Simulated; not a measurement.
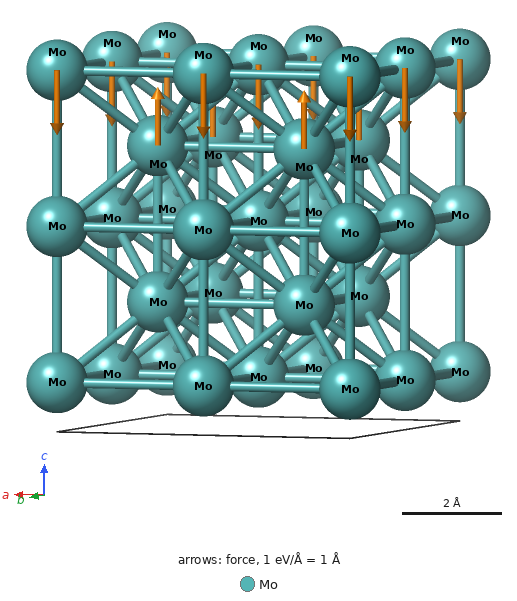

Starting geometry of a slab of composition Mo (cut from the Im-3m phase) with the computed forces as orange arrows. The picture is a ball-and-stick view of the cell of the calculation, outlined in the plane, without the vacuum (origin shifted), seen from a free direction.

Case: clean slab, lower planes held. The slab is the (1 0 0) face of Mo. 8 atoms are held fixed.

All numbers below come from an electronic-structure code, DFT PBE, scalar-relativistic, plane waves, PAW.

Input
```yaml
crystal:
  lattice:
    - [6.3208777387, 0.0, 0.0]
    - [0.0, 6.3208777387, 0.0]
    - [0.0, 0.0, 22.3208777387]
  atoms:
    - { symbol: Mo, position: [0.25, 0.75, 0.3584088446] }
    - { symbol: Mo, position: [0.25, 0.25, 0.3584088446] }
    - { symbol: Mo, position: [0.75, 0.75, 0.3584088446] }
    - { symbol: Mo, position: [0.75, 0.25, 0.3584088446] }
    - { symbol: Mo, position: [0.5, 0.5, 0.4292044223] }
    - { symbol: Mo, position: [0.5, 0.0, 0.4292044223] }
    - { symbol: Mo, position: [0.0, 0.5, 0.4292044223] }
    - { symbol: Mo, position: [0.0, 0.0, 0.4292044223] }
    - { symbol: Mo, position: [0.75, 0.25, 0.5] }
    - { symbol: Mo, position: [0.75, 0.75, 0.5] }
    - { symbol: Mo, position: [0.25, 0.25, 0.5] }
    - { symbol: Mo, position: [0.25, 0.75, 0.5] }
    - { symbol: Mo, position: [0.0, 0.0, 0.5707955777] }
    - { symbol: Mo, position: [0.0, 0.5, 0.5707955777] }
    - { symbol: Mo, position: [0.5, 0.0, 0.5707955777] }
    - { symbol: Mo, position: [0.5, 0.5, 0.5707955777] }
    - { symbol: Mo, position: [0.25, 0.75, 0.6415911554] }
    - { symbol: Mo, position: [0.25, 0.25, 0.6415911554] }
    - { symbol: Mo, position: [0.75, 0.75, 0.6415911554] }
    - { symbol: Mo, position: [0.75, 0.25, 0.6415911554] }
basis:
  ecutwfc: 420
kpoints:
  mp_grid: { grid: [3, 3, 1] }
hamiltonian:
  xc: pbe
scf:
  occupations: { method: gaussian, width: 0.1 }
output:
  forces: true
  eigenvalues: true
relax:
  adjacent_minimum: "off"
  f_tol: 0.03
  max_steps: 70
  constraints: [{ sites: [0, 1, 2, 3, 4, 5, 6, 7] }]
efield:
  axis: 3
  dipole_correction: true
  ramp_width: 0.04
```

Launched with:
```bash
dft run input.yaml --threads 4 --pin off --max-ram 10240MiB --backend cpu --events-out ev --progress --plain --runs-dir out
```

Is this structure relaxed? If not, where do the atoms go?

It isn't relaxed: the largest force vector, on Mo atoms, is 1.32 eV/Å. The final displacements follow the starting forces only in part (cosine between the two patterns 0.83). After 4 accepted moves (5 points after the start) the energy has fallen by 0.694 eV per cell of the calculation. The largest force component left free by the constraints goes from 1.3 to 0.0029 eV/Å. 1 step only repeated the SCF at the same geometry. The largest moves, 0.18 Å, are those of Mo17, Mo18, Mo19 and Mo20. Mo17 goes along the normal (−c). The cell doesn't change. Near-neighbour distances that change, for instance: Mo10–Mo19 3.160 → 3.021 Å, Mo13–Mo17 2.737 → 2.617 Å, Mo10–Mo13 2.737 → 2.784 Å, Mo1–Mo12 3.160 → 3.116 Å. The run took 93 s on 4 threads of Arm Neoverse V1, on a shared host, peak memory 2 GiB.
